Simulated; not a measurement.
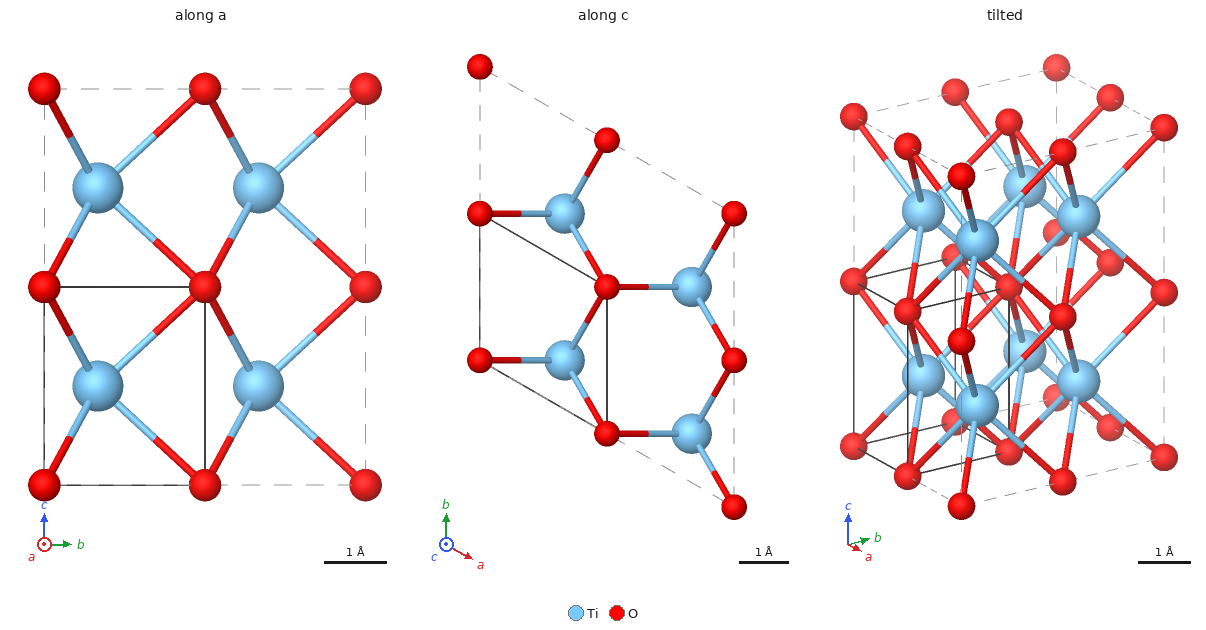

The crystal in a ball-and-stick representation, seen along the a axis, along the c axis and slightly off an axis. The conventional unit cell (solid box) is repeated to 2×2×2 cells. Cell: a = 3.031 Å, b = 3.031 Å, c = 3.238 Å, α = 90.00°, β = 90.00°, γ = 120.00°.

Describe the crystal.

The solid is TiO. It is primitive hexagonal, space group P-6m2 (No. 187). Among the common structure types it is tungsten carbide (WC) type. Counting shared atoms by their share gives 1 Ti, 1 O, or 2 atoms. Around each Ti lie six O in a trigonal prismatic arrangement at about 2.4 Å. O is coordinated by six Ti in a trigonal prismatic arrangement at about 2.4 Å. Some metal-metal contacts may not be counted. The bonds build a three-dimensional framework.

Its origin is a structure as deposited in the Crystallography Open Database. Earlier steps of the study, as a rule a relaxation of our own, may have changed the cell and positions, so they can lie some per cent off the listed ones. It was run through an electronic-structure code as a DFT input.

At this level of theory the run's own cell isn't at rest (stretched, at -42 GPa), so its distances can differ from those at equilibrium, the more so the softer the solid.

Cost: the HSE06 single point behind this (2 atoms in its input) took 59 s of wall time on one thread of AMD EPYC 9R45 (Zen 5), with a peak memory of 2 GiB. The command was `dft run input.yaml --threads 1 --pin off --max-ram 2560MiB --backend cpu --events-out ev --progress --plain --runs-dir out`. The host was shared, so the time is rough. The program was a development build.
